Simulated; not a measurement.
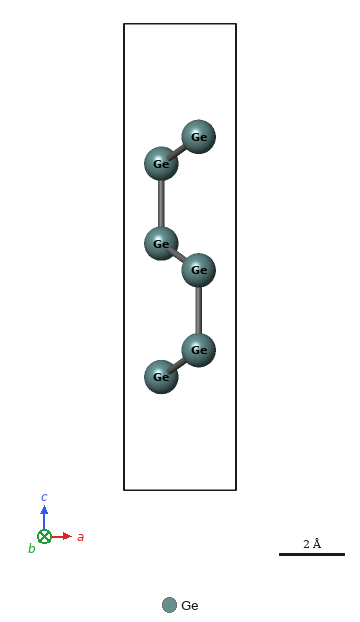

The input geometry (ball-and-stick view of the cell of the calculation, with the vacuum cut short, along the b axis). An atom can appear more than once, as a periodic image. Near neighbours in the periodic cell (some may lie outside the picture): Ge has 3 Ge at 2.45 Å; Ge has 4 Ge at 2.45 to 2.47 Å.

**Geometry relaxation of Ge (part 1 of 2)**

- system: Ge (slab, 6 atoms in the cell)
- method: DFT PBEsol, scalar-relativistic, plane waves, PAW, no spin polarisation

The structure derives from a Materials Project entry. The input holds or restrains some coordinates. It belongs to a series of runs on one base structure; here: clean slab, lower half held.

Log
```
Engine: dft, aarch64-unknown-linux-gnu
Pseudopotentials: kind: paw
Pseudopotential: Ge, paw, valence charge 14, recommended cutoff 420 eV (normal), Ge.paw
Functional definition: PBEsol
  exchange = pbesol_x
  correlation = pbesol_c
Crystal: 6 atoms, lattice volume = 337.948 Å³
Basis set: ecut = 420 eV, 6633 PW (Γ), exchange–correlation on 54×54×360 points (8 copies of the dense FFT grid, shifted against one another)
Bands: 51, of which v1, the nominal top of the filled ones, is band 42 counted from 1 (41 counted from 0)
Symmetry: 6 space group operations
k-points: 12 of 81 (time reversal used)
Non-local potential: Ge, projectors of the file, l = 0: 2, l = 1: 2, l = 2: 3, l = 3: 1
PAW form: soft (Blöchl's): semilocal exchange-correlation on the pseudo side does not see the compensation charge
PAW frozen core: Ge, regenerated for the run's functional, and the local potential with it (the file was generated under x = pbe(κ = 0.804, μ = 0.2195149727645171), c = pbe(β = 0.06672455060314922))
PAW one-centre angular grid: Ge, 590 points (default); XC on 64 Gauss nodes
Initial density: superposition of atomic densities (neutral atoms: chi_scale 0, normalization atom), corrected by the library's trained network
Initial wavefunctions: pseudopotential atomic-orbital guess
Functional: x = pbesol(κ = 0.804, μ = 0.12345679012345678), c = pbesol(β = 0.046)
SCF iter   1: F=—  HF=-25518.876162 eV  |F-HF|=—  |Δ(HF+E_count)|=         —  Δρ=2.79e-3  dr2=4.40e-2  ethr=1.77e-3  p=-0.000 e·Å  D=-2.50e-14 V/Å  ΔV_dip=0.00 eV  dr2_dipole=2.55e-8  V_vac-E_F(+/−)=4.69/4.69 eV  ⟨swp⟩=6.8  Hψ=2299  notcnv=0  defer=8
efield: sawtooth ramp at fractional position 0.9800 (placed from the atoms, in the widest stretch of the axis that holds none; the zero of the levels goes with the place), width 0.0400; the density the first Hamiltonian is built on has a dipole p = -0.000 e·Å; the dipole correction subtracts the counter field D = -2.50e-14 V/Å, which shifts the + side's vacuum level by +0.00 eV against the − side's; the planar-averaged density in the ramp window peaks in size at 3.6e-5 e/Å³
preconditioner: auto → LDOS  [metal: Δε(μ)=0.062 eV  Ē_g=22.115 eV  σ=0.100 eV  W_gap=0.34  n_scr=70 (ndim 8)  ℏωp=18.5 eV  f_vac=0.565  D(μ)=5.21/eV (n_scr^D=12)  β→1.0]
SCF iter   2: F=—  HF=-25518.866936 eV  |F-HF|=—  |Δ(HF+E_count)|=   9.23e-3  Δρ=1.45e-3  dr2=1.75e-2  ethr=5.24e-5  p=-0.000 e·Å  D=-3.26e-6 V/Å  ΔV_dip=0.00 eV  dr2_dipole=7.43e-10  V_vac-E_F(+/−)=4.66/4.66 eV  ⟨swp⟩=2.0  Hψ=1288  notcnv=0  defer=32
SCF iter   3: F=—  HF=-25518.863894 eV  |F-HF|=—  |Δ(HF+E_count)|=   3.04e-3  Δρ=6.38e-4  dr2=5.10e-3  ethr=2.08e-5  p=-0.000 e·Å  D=-1.43e-6 V/Å  ΔV_dip=0.00 eV  dr2_dipole=1.64e-8  V_vac-E_F(+/−)=4.66/4.66 eV  ⟨swp⟩=2.0  Hψ=1092  notcnv=0  defer=32
SCF iter   4: F=—  HF=-25518.863472 eV  |F-HF|=—  |Δ(HF+E_count)|=   4.23e-4  Δρ=3.54e-4  dr2=1.89e-3  ethr=6.07e-6  p=-0.000 e·Å  D=-1.43e-6 V/Å  ΔV_dip=0.00 eV  dr2_dipole=4.78e-9  V_vac-E_F(+/−)=4.65/4.65 eV  ⟨swp⟩=2.0  Hψ=1073  notcnv=0  defer=32
SCF iter   5: F=—  HF=-25518.863173 eV  |F-HF|=—  |Δ(HF+E_count)|=   2.99e-4  Δρ=1.36e-4  dr2=4.05e-4  ethr=2.25e-6  p=-0.000 e·Å  D=-7.66e-7 V/Å  ΔV_dip=0.00 eV  dr2_dipole=1.28e-10  V_vac-E_F(+/−)=4.65/4.65 eV  ⟨swp⟩=2.1  Hψ=1021  notcnv=0  defer=32
SCF iter   6: F=—  HF=-25518.863124 eV  |F-HF|=—  |Δ(HF+E_count)|=   4.90e-5  Δρ=5.50e-5  dr2=5.74e-5  ethr=4.82e-7  p=-0.000 e·Å  D=-2.14e-7 V/Å  ΔV_dip=0.00 eV  dr2_dipole=2.38e-10  V_vac-E_F(+/−)=4.64/4.64 eV  ⟨swp⟩=2.0  Hψ=613  notcnv=0  defer=32
SCF iter   7: F=-25518.863119 eV  HF=-25518.863123 eV  |F-HF|=4.28e-6  |Δ(HF+E_count)|=   1.33e-6  Δρ=2.42e-5  dr2=5.02e-6  ethr=2.68e-8  p=0.000 e·Å  D=2.04e-7 V/Å  ΔV_dip=-0.00 eV  dr2_dipole=3.80e-11  V_vac-E_F(+/−)=4.64/4.64 eV  ⟨swp⟩=18.2  Hψ=5828  notcnv=0
SCF 1 converged in 7 iterations: F = -25518.863119 eV  dr2 = 5.02e-6
  greatest PAW one-centre occupation: 0.998 electrons in one spin orbital (limit 2), on the Ge atom at site 0 (counted from 0), in its partial waves of l = 2
relax step   1: F+E_penalty+E_count = -25518.86311867 eV  Δ(F+E_penalty+E_count) = +0.000e0 eV  max|allowed force component| = 3.006e-1 eV/Å  Δτ_max = 0.0000 Å  (7 SCF iters, dr2 threshold 2.25e-5 eV, accepted)
Initial density: handed on by an earlier stage of this run
Initial wavefunctions: those handed on with the density
iter 1 solved again at ethr=5.14e-5 eV; its pass at ethr=3.10e-3 eV (dr2=4.32e-2 eV) is discarded
SCF iter   1: F=—  HF=-25518.869998 eV  |F-HF|=—  |Δ(HF+E_count)|=         —  Δρ=1.00e-3  dr2=4.06e-2  ethr=5.14e-5  p=-0.000 e·Å  D=-8.42e-7 V/Å  ΔV_dip=0.00 eV  dr2_dipole=2.20e-2  V_vac-E_F(+/−)=4.63/4.63 eV  ⟨swp⟩=1.0  Hψ=1582  notcnv=0  defer=32
efield: sawtooth ramp at fractional position 0.9800 (handed on by an earlier solve), width 0.0400; the density the first Hamiltonian is built on has a dipole p = -0.000 e·Å; the dipole correction subtracts the counter field D = -8.42e-7 V/Å, which shifts the + side's vacuum level by +0.00 eV against the − side's; the planar-averaged density in the ramp window peaks in size at 2.8e-5 e/Å³
preconditioner: auto → LDOS  [metal: Δε(μ)=0.045 eV  Ē_g=22.170 eV  σ=0.100 eV  W_gap=0.25  n_scr=70 (ndim 8)  ℏωp=18.5 eV  f_vac=0.564  D(μ)=5.53/eV (n_scr^D=12)  β→1.0]
SCF iter   2: F=—  HF=-25518.869044 eV  |F-HF|=—  |Δ(HF+E_count)|=   9.55e-4  Δρ=2.77e-4  dr2=5.70e-4  ethr=4.84e-5  p=0.003 e·Å  D=1.77e-3 V/Å  ΔV_dip=-0.04 eV  dr2_dipole=1.17e-4  V_vac-E_F(+/−)=4.61/4.65 eV  ⟨swp⟩=1.0  Hψ=580  notcnv=0  defer=32
SCF iter   3: F=—  HF=-25518.868916 eV  |F-HF|=—  |Δ(HF+E_count)|=   1.28e-4  Δρ=1.55e-4  dr2=1.60e-4  ethr=6.79e-7  p=0.004 e·Å  D=1.89e-3 V/Å  ΔV_dip=-0.05 eV  dr2_dipole=6.85e-6  V_vac-E_F(+/−)=4.61/4.65 eV  ⟨swp⟩=2.1  Hψ=1085  notcnv=0  defer=32
SCF iter   4: F=—  HF=-25518.868867 eV  |F-HF|=—  |Δ(HF+E_count)|=   4.87e-5  Δρ=3.27e-5  dr2=1.04e-5  ethr=1.90e-7  p=0.004 e·Å  D=1.92e-3 V/Å  ΔV_dip=-0.05 eV  dr2_dipole=1.75e-6  V_vac-E_F(+/−)=4.61/4.65 eV  ⟨swp⟩=2.0  Hψ=1084  notcnv=0  defer=32
SCF iter   5: F=-25518.868861 eV  HF=-25518.868867 eV  |F-HF|=5.95e-6  |Δ(HF+E_count)|=   2.28e-7  Δρ=2.00e-5  dr2=4.95e-6  ethr=6.72e-9  p=0.004 e·Å  D=1.95e-3 V/Å  ΔV_dip=-0.05 eV  dr2_dipole=1.63e-6  V_vac-E_F(+/−)=4.61/4.65 eV  ⟨swp⟩=17.8  Hψ=5800  notcnv=0
SCF 2 converged in 5 iterations: F = -25518.868861 eV  dr2 = 4.95e-6
relax step   2: F+E_penalty+E_count = -25518.86886109 eV  Δ(F+E_penalty+E_count) = -5.742e-3 eV  max|allowed force component| = 1.251e-1 eV/Å  Δτ_max = 0.0299 Å  (5 SCF iters, dr2 threshold 5.65e-6 eV, accepted)
SCF iter   1: F=—  HF=-25518.871289 eV  |F-HF|=—  |Δ(HF+E_count)|=         —  Δρ=8.12e-4  dr2=4.57e-2  ethr=3.14e-4  p=0.004 e·Å  D=1.95e-3 V/Å  ΔV_dip=-0.05 eV  dr2_dipole=2.56e-2  V_vac-E_F(+/−)=4.59/4.64 eV  ⟨swp⟩=2.0  Hψ=875  notcnv=0  defer=32
efield: sawtooth ramp at fractional position 0.9800 (handed on by an earlier solve), width 0.0400; the density the first Hamiltonian is built on has a dipole p = 0.004 e·Å; the dipole correction subtracts the counter field D = 1.95e-3 V/Å, which shifts the + side's vacuum level by -0.05 eV against the − side's; the planar-averaged density in the ramp window peaks in size at 2.4e-5 e/Å³
preconditioner: auto → LDOS  [metal: Δε(μ)=0.047 eV  Ē_g=22.178 eV  σ=0.100 eV  W_gap=0.26  n_scr=70 (ndim 8)  ℏωp=18.5 eV  f_vac=0.565  D(μ)=5.21/eV (n_scr^D=12)  β→1.0]
SCF iter   2: F=—  HF=-25518.870449 eV  |F-HF|=—  |Δ(HF+E_count)|=   8.40e-4  Δρ=2.40e-4  dr2=2.51e-4  ethr=5.44e-5  p=0.007 e·Å  D=3.57e-3 V/Å  ΔV_dip=-0.09 eV  dr2_dipole=3.38e-8  V_vac-E_F(+/−)=4.57/4.66 eV  ⟨swp⟩=1.0  Hψ=708  notcnv=0  defer=32
SCF iter   3: F=—  HF=-25518.870328 eV  |F-HF|=—  |Δ(HF+E_count)|=   1.21e-4  Δρ=1.36e-4  dr2=1.04e-4  ethr=2.99e-7  p=0.007 e·Å  D=3.52e-3 V/Å  ΔV_dip=-0.09 eV  dr2_dipole=1.90e-6  V_vac-E_F(+/−)=4.57/4.66 eV  ⟨swp⟩=2.2  Hψ=1092  notcnv=0  defer=32
SCF iter   4: F=—  HF=-25518.870289 eV  |F-HF|=—  |Δ(HF+E_count)|=   3.92e-5  Δρ=2.63e-5  dr2=6.38e-6  ethr=1.24e-7  p=0.007 e·Å  D=3.54e-3 V/Å  ΔV_dip=-0.09 eV  dr2_dipole=2.47e-7  V_vac-E_F(+/−)=4.57/4.66 eV  ⟨swp⟩=2.0  Hψ=1086  notcnv=0  defer=32
SCF iter   5: F=—  HF=-25518.870289 eV  |F-HF|=—  |Δ(HF+E_count)|=   2.66e-7  Δρ=1.32e-5  dr2=3.39e-6  ethr=1.16e-9  p=0.007 e·Å  D=3.55e-3 V/Å  ΔV_dip=-0.09 eV  dr2_dipole=4.78e-7  V_vac-E_F(+/−)=4.57/4.66 eV  ⟨swp⟩=17.0  Hψ=5718  notcnv=0
SCF iter   6: F=—  HF=-25518.870289 eV  |F-HF|=—  |Δ(HF+E_count)|=   2.64e-8  Δρ=7.39e-6  dr2=1.35e-6  ethr=4.03e-9  p=0.007 e·Å  D=3.55e-3 V/Å  ΔV_dip=-0.09 eV  dr2_dipole=1.20e-7  V_vac-E_F(+/−)=4.57/4.66 eV  ⟨swp⟩=1.0  Hψ=580  notcnv=0
SCF iter   7: F=-25518.870289 eV  HF=-25518.870289 eV  |F-HF|=1.82e-7  |Δ(HF+E_count)|=   2.21e-8  Δρ=2.59e-6  dr2=2.15e-7  ethr=1.16e-9  p=0.007 e·Å  D=3.55e-3 V/Å  ΔV_dip=-0.09 eV  dr2_dipole=3.76e-9  V_vac-E_F(+/−)=4.57/4.66 eV  ⟨swp⟩=12.3  Hψ=3907  notcnv=0
SCF 3 converged in 7 iterations: F = -25518.870289 eV  dr2 = 2.15e-7
relax step   3: F+E_penalty+E_count = -25518.87028883 eV  Δ(F+E_penalty+E_count) = -1.428e-3 eV  max|allowed force component| = 1.377e-2 eV/Å  Δτ_max = 0.0187 Å  (7 SCF iters, dr2 threshold 9.78e-7 eV, accepted)
iter 1 solved again at ethr=2.53e-10 eV; its pass at ethr=3.10e-3 eV (dr2=2.12e-7 eV) is discarded
SCF iter   1: F=—  HF=-25518.870384 eV  |F-HF|=—  |Δ(HF+E_count)|=         —  Δρ=2.58e-6  dr2=2.13e-7  ethr=2.53e-10  p=0.007 e·Å  D=3.55e-3 V/Å  ΔV_dip=-0.09 eV  dr2_dipole=3.66e-9  V_vac-E_F(+/−)=4.57/4.66 eV  ⟨swp⟩=1.0  Hψ=1512  notcnv=0
efield: sawtooth ramp at fractional position 0.9800 (handed on by an earlier solve), width 0.0400; the density the first Hamiltonian is built on has a dipole p = 0.007 e·Å; the dipole correction subtracts the counter field D = 3.55e-3 V/Å, which shifts the + side's vacuum level by -0.09 eV against the − side's; the planar-averaged density in the ramp window peaks in size at 2.4e-5 e/Å³
preconditioner: auto → LDOS  [metal: Δε(μ)=0.039 eV  Ē_g=22.174 eV  σ=0.100 eV  W_gap=0.21  n_scr=70 (ndim 8)  ℏωp=18.5 eV  f_vac=0.564  D(μ)=5.42/eV (n_scr^D=12)  β→1.0]
SCF iter   2: F=-25518.870289 eV  HF=-25518.870289 eV  |F-HF|=6.64e-8  |Δ(HF+E_count)|=   9.54e-5  Δρ=1.80e-6  dr2=8.23e-8  ethr=1.19e-10  p=0.007 e·Å  D=3.56e-3 V/Å  ΔV_dip=-0.09 eV  dr2_dipole=1.01e-9  V_vac-E_F(+/−)=4.57/4.66 eV  ⟨swp⟩=8.8  Hψ=3748  notcnv=0
SCF 4 converged in 2 iterations: F = -25518.870289 eV  dr2 = 8.23e-8
relax step   4: F+E_penalty+E_count = -25518.87028894 eV  Δ(F+E_penalty+E_count) = -1.114e-7 eV  max|allowed force component| = 1.372e-2 eV/Å  Δτ_max = 0.0000 Å  (2 SCF iters, accepted)
```

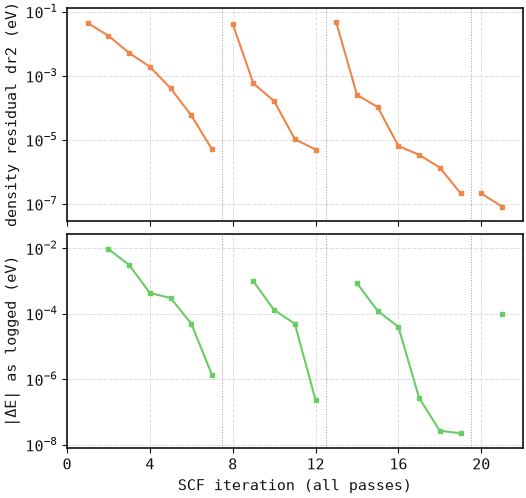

Convergence of the self-consistent field: density residual dr2 and size of the energy change against the SCF iteration. The dotted lines part the SCF passes of the relaxation: geometry steps, rejected trials and re-solves on a re-selected basis. The passes take 7, 5, 7 and 2 iterations.

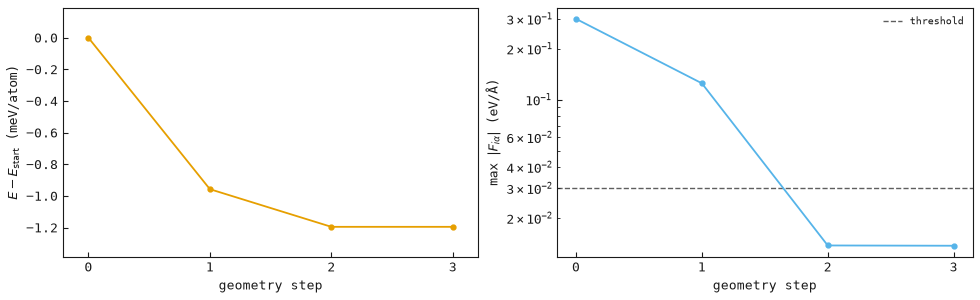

Progress of the restrained relaxation, step by step (the first geometry is step 0 here and step 1 in the log).

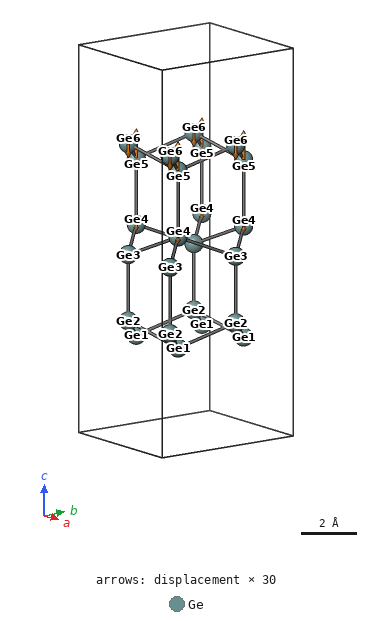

The starting structure with the displacements as orange arrows, magnified 30 times (ball-and-stick view of the 2 × 2 repeat of the cell, with the vacuum cut short, seen slightly off an axis). The largest move is that of Ge5, 0.037 Å. The lattice vectors keep their values. Among the contacts that change: Ge4–Ge5 2.468 → 2.514 Å, Ge5–Ge6 2.452 → 2.434 Å. After 3 geometry steps the energy has fallen by 1.2 meV per atom. The largest force component left free by the constraints goes from 0.3 to 0.014 eV/Å. (Atoms are counted from 1 in the order of the input.)

A run of the PBEsol relaxation behind this (6 atoms in its input) took 69 s on 2 threads of Intel Xeon at 2.7 GHz, with a peak memory of 0.66 GiB. The command was `dft run input.yaml --threads 2 --pin off --max-ram 5120MiB --backend cpu --events-out ev --progress --plain --runs-dir out`. The host was shared, so the time is rough. The program was a development build.
